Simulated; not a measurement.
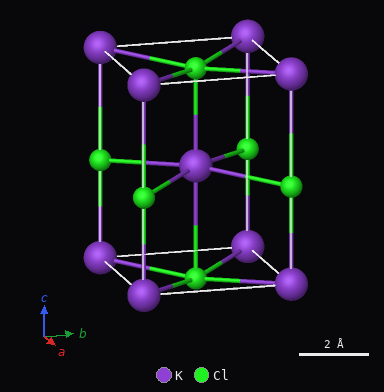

This ball-and-stick model is shown slightly off an axis. Atoms at the boundary of the conventional unit cell (the box) are drawn once for each face, edge or corner they touch. Cell: a = 4.463 Å, b = 4.463 Å, c = 6.312 Å, α = 90.00°, β = 90.00°, γ = 90.00°.

The stoichiometry is KCl. The lattice is body-centred tetragonal and the space group I4mm (No. 107). One cell contains 2 K, 2 Cl, 4 atoms in all. About every K there are six Cl in a distorted octahedral arrangement at about 2.9 to 3.4 Å. Cl is coordinated by six K in a distorted octahedral arrangement at about 2.9 to 3.4 Å. The bonds build a three-dimensional framework.

Provenance: a measured structure from the Crystallography Open Database. The cell was then strained or its atoms displaced on purpose. A calculation with the program used it as input.

Run time: the LDA single point behind this (2 atoms in its input) needed 3.8 s on one thread (processor not recorded). The command was `dft run input.yaml --threads 1 --pin off --max-ram 1228MiB --backend cpu --events-out ev --progress --plain --runs-dir out`. The program was a development build.
